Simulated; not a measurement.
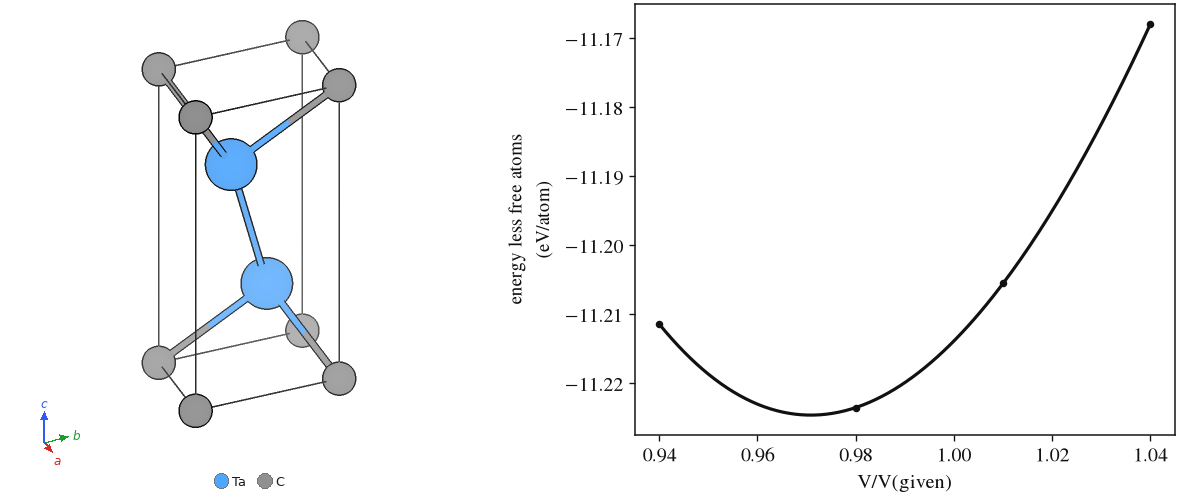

Caption: Energy less free atoms against V/V(given) for Ta₂C, space group P-3m1 (No. 164). The conventional cell is drawn beside the plot.

V(given) is 13.77 Å³/atom.

The energy less free atoms is −11.2114 eV/atom at V/V(given) 0.94 and −11.1679 eV/atom at 1.04; the lowest computed point is at V/V(given) 0.98 (−11.2235 eV/atom).

Computed with an electronic-structure code: periodic Kohn-Sham DFT of a crystal at fixed atoms, scaled to the stated factor times the given cell, energy less spherical unpolarised free atoms. Level: LDA.

method all-electron LAPW; relativity scalar; k mesh 15×15×8; occupations Fermi–Dirac; smearing width 0.03 eV; basis error target 1 (meV/atom); nucleus Gaussian.

Cell as given: a = 3.106 Å, b = 3.106 Å, c = 4.946 Å, α = 90.00°, β = 90.00°, γ = 120.00°; 3 atoms.

Caveats: no spin-orbit coupling on heavy atoms; the atomic fractions, and in a volume scan the shape, are frozen while scaling, which makes layered, chain and framework solids too stiff.

Time and hardware: 4 timed runs behind this (inputs of 3 atoms) needed 2.8 to 2.9 min of wall time each, on one thread of Arm Neoverse V2. Launch command: `dft run input.yaml --threads 1 --pin off --max-ram 4096MiB --backend cpu --events-out ev --progress --plain --runs-dir out`. The hosts were shared, and the program was a development build.
